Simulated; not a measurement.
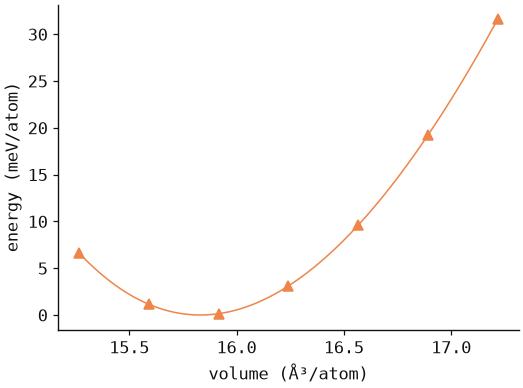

Plotted: energy against volume for Al₂Cu, space group P4/mmm (No. 123).

Structure:
```
CELL_PARAMETERS angstrom
4.10518 0.00000 0.00000
0.00000 4.10518 0.00000
0.00000 0.00000 2.89131
ATOMIC_POSITIONS crystal
Cu 0.00000 0.00000 0.00000
Al 0.00000 0.50000 0.50000
Al 0.50000 0.00000 0.50000
```

How it was computed, with an electronic-structure code: all-electron LAPW DFT, no spin polarisation; energies at scaled volumes of the given cell, shape and fractions fixed, counted from the fit's minimum, third-order Birch-Murnaghan fit. Level: PBEsol.

```tsv
setting	value
k mesh	7×7×9
occupations	Fermi–Dirac
smearing width	0.05 eV
potentials	all electron LAPW, scalar relativistic
program settings	basis error eV/atom 0.001
```

From this curve and the settings, what does the calculation give for the pressure at the same points?

The pressure falls from 3.89 GPa at volume 15.27 Å³/atom to −6.74 GPa at 17.22 Å³/atom, and changes sign near 15.84 Å³/atom.

| volume (Å³/atom) | pressure (GPa) |
| --- | --- |
| 15.27 | 3.89 |
| 15.59 | 1.55 |
| 15.92 | −0.52 |
| 16.24 | −2.36 |
| 16.57 | −3.99 |
| 16.89 | −5.44 |
| 17.22 | −6.74 |

Limits of the calculation: the atomic fractions, and in a volume scan the shape, are frozen while scaling, which makes layered, chain and framework solids too stiff.

Timing: the PBEsol equation of state behind this (3 atoms in its input) needed 71 s on 2 threads of Arm Neoverse V1. The host was shared, so the time is rough. The program was a development build.
